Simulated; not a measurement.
Consider SrAs$_{2}$Ru$_{2}$.

```
Sr As Ru
1.0
     4.13421    0.00000    0.00000
     0.00000    4.13421    0.00000
     0.00000    0.00000   10.82902
Sr As Ru
2 4 4
Direct
  0.00000 0.00000 0.00000
  0.50000 0.50000 0.50000
  0.00000 0.00000 0.63812
  0.50000 0.50000 0.13812
  0.00000 0.00000 0.36188
  0.50000 0.50000 0.86188
  0.50000 0.00000 0.25000
  0.00000 0.50000 0.75000
  0.00000 0.50000 0.25000
  0.50000 0.00000 0.75000
```

Space group I4/mmm; a structure from a database of computed crystals, not necessarily the ambient phase; computed without spin polarisation.

Computed with DFT LDA, scalar-relativistic, plane waves, PAW.

What can the converged valence pseudo-density and electron localisation function tell about the bonding?

As–Ru (2.40 Å): the density is about 0.61 e/Å³ at the midpoint; the ELF is about 0.40 at the midpoint.
Sr–Ru (3.41 Å): the density is about 0.11 e/Å³ at the midpoint; the ELF is about 0.15 at the midpoint: no shared electron pair shows on this line.

Does the calculation give a band gap?

It has no gap at the Fermi level at this level of theory.

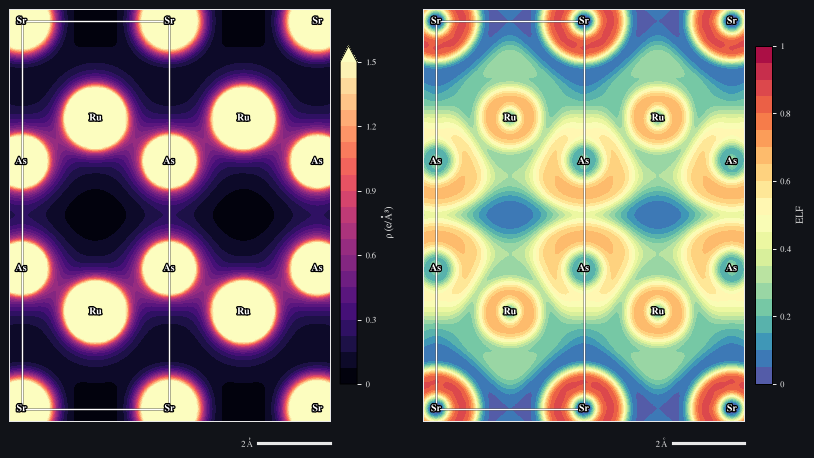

Computed valence pseudo-density and electron localisation function on the (010) plane of the conventional cell, in this order. 

In a PAW calculation such maps are meaningful between the atoms, not at the nuclei.

The LDA cell relaxation behind this (5 atoms in its input) took 83 s of wall time on 2 threads of Intel Xeon Platinum 8488C (Sapphire Rapids), with a peak memory of 0.81 GiB. Command: `dft run input.yaml --threads 2 --pin off --max-ram 5120MiB --backend cpu --events-out ev --progress --plain --runs-dir out`. The host was shared, so the time is rough. The program was a development build.
